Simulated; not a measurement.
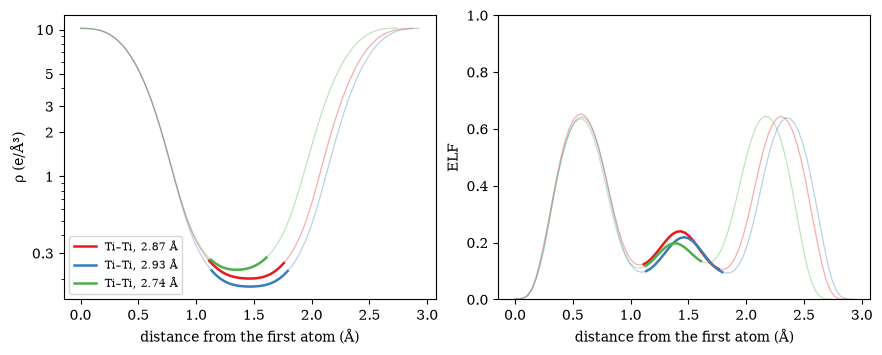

The picture shows: Ti (slab). Valence pseudo-density and electron localisation function along straight lines between neighbouring atoms. Thin, pale parts lie inside the atomic spheres.

Relaxed with some atoms held in place (force components of up to 0.6 eV/Å remain on those); computed without spin polarisation.

The calculation used an electronic-structure code, DFT r2SCAN, scalar-relativistic, plane waves, PAW.

The density is the valence pseudo-density of a PAW calculation; it isn't the true density close to the nuclei.

Input

```
crystal:
  lattice:
    - [2.935796943, 0.0, 0.0]
    - [-1.4678984715, 2.542474733, 0.0]
    - [0.0, 0.0, 26.2723858137]
  atoms:
    - { symbol: Ti, position: [0.6666666667, 0.3333333333, 0.3235336166] }
    - { symbol: Ti, position: [0.3333333333, 0.6666666667, 0.4117668083] }
    - { symbol: Ti, position: [0.6666666667, 0.3333333333, 0.5] }
    - { symbol: Ti, position: [0.3333333333, 0.6666666667, 0.5882331917] }
    - { symbol: Ti, position: [0.6666666667, 0.3333333333, 0.6764663834] }
basis:
  ecutwfc: 500
kpoints:
  mp_grid: { grid: [12, 12, 1] }
hamiltonian:
  xc: r2scan
scf:
  occupations: { method: gaussian, width: 0.1 }
output:
  forces: true
  eigenvalues: true
  write_density: true
  write_potential: true
  elf: true
  volumetric_format: npy
relax:
  adjacent_minimum: "off"
  f_tol: 0.03
  max_steps: 70
  constraints: [{ sites: [0, 1] }]
efield:
  axis: 3
  dipole_correction: true
  ramp_width: 0.04
```

Command:

```sh
dft run input.yaml --threads 2 --pin off --max-ram 5120MiB --backend cpu --events-out ev --progress --plain --runs-dir out
```

The fields are those of the run's last geometry, not of the input's.

Question: Compare the contacts.

Answer: Ti–Ti (2.87 Å): the density is about 0.2 e/Å³ at the midpoint; the ELF is about 0.25 at the midpoint; no shared electron pair shows on this line.
Ti–Ti (2.93 Å): the density is about 0.18 e/Å³ at the midpoint; the ELF is about 0.20 at the midpoint; no localised pair shows between them.
Ti–Ti (2.74 Å): ρ at the midpoint is about 0.23 e/Å³; the ELF is about 0.20 at the midpoint; no localised pair shows between them.

Run time: a run of the r2SCAN relaxation behind this (5 atoms in its input) took 35 s of wall time on 2 threads of Intel Xeon 6975P-C (Granite Rapids), with a peak memory of 1 GiB. The host was shared, so the time is rough. The program was a development build.
